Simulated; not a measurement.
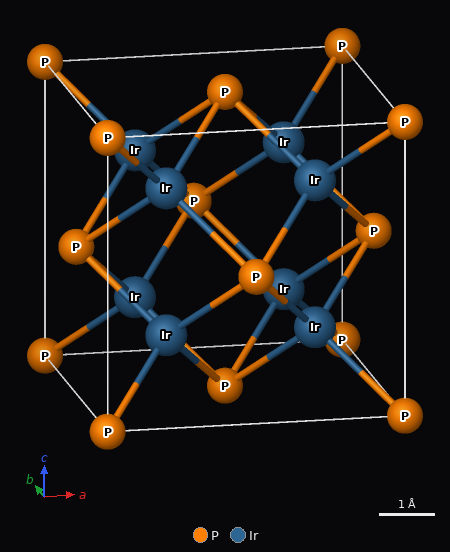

The starting point is solid PIr₂ (set up in Fm-3m). Style: ball-and-stick. Shown: the conventional cell (4 times the calculation's cell), slightly off an axis. Lengths and directions refer to the drawn axes.

Level of theory: DFT PBE, scalar-relativistic, plane waves, PAW. Set-up: plane-wave cutoff 420 eV; k-point mesh 14 × 14 × 14; occupations gaussian; smearing width 0.1 eV; no spin polarisation.

Change: All lengths are scaled by −1.0 % (volume −3.0 %), the atoms keeping their fractional coordinates. No relaxation follows.

> What is the effect?

Energy change: +12.0 meV per atom. The pressure goes from 0.0 to 9.1 GPa. All forces vanish by symmetry. Among the bonded contacts that change: Ir–P 2.419 → 2.394 Å. The space group stays Fm-3m (No. 225).

Wall time of the runs with 3 atoms in the input: PBE single point, 4 s on one thread (processor not recorded); PBE cell relaxation, 9.8 s on 2 threads of Arm Neoverse V2. Each time covers all that its run computed. Some hosts were shared, and the program was a development build.
